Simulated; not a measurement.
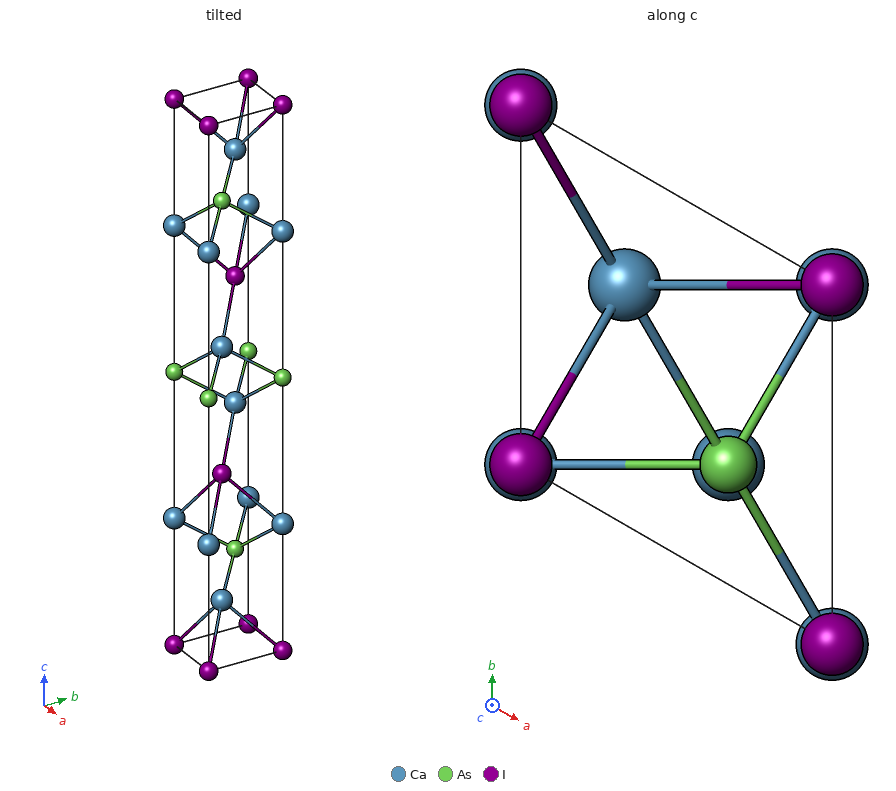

The figure gives a ball-and-stick picture of the atoms, viewed slightly off an axis and along the c axis. The wireframe shows the conventional unit cell.

Ca$_{2}$AsI, space group R-3m (No. 166), a = 4.33 Å, b = 4.33 Å, c = 22.03 Å, α = 90.00°, β = 90.00°, γ = 120.00°.

Calculation details: DFT PBEsol, scalar-relativistic, plane waves, PAW; plane-wave cutoff 420 eV, k-points about 0.28 Å⁻¹ apart, Gaussian smearing of 0.02 eV, no spin polarisation.

Question: Predict the gap.

Answer: A semiconductor at this level, with a gap of 1.37 eV on the k-mesh (the true edges may lie between mesh points, so the gap can be somewhat smaller).

The model was built from a structure as deposited in the Crystallography Open Database. The geometry was optimised with DFT PBEsol, scalar-relativistic, plane waves, PAW.

Time and hardware: the PBEsol cell relaxation behind this (4 atoms in its input) took 13 s (wall time) on 4 threads of Intel Xeon Platinum 8488C (Sapphire Rapids), with a peak memory of 0.67 GiB. The host was shared, so the time is rough. The program was a development build.
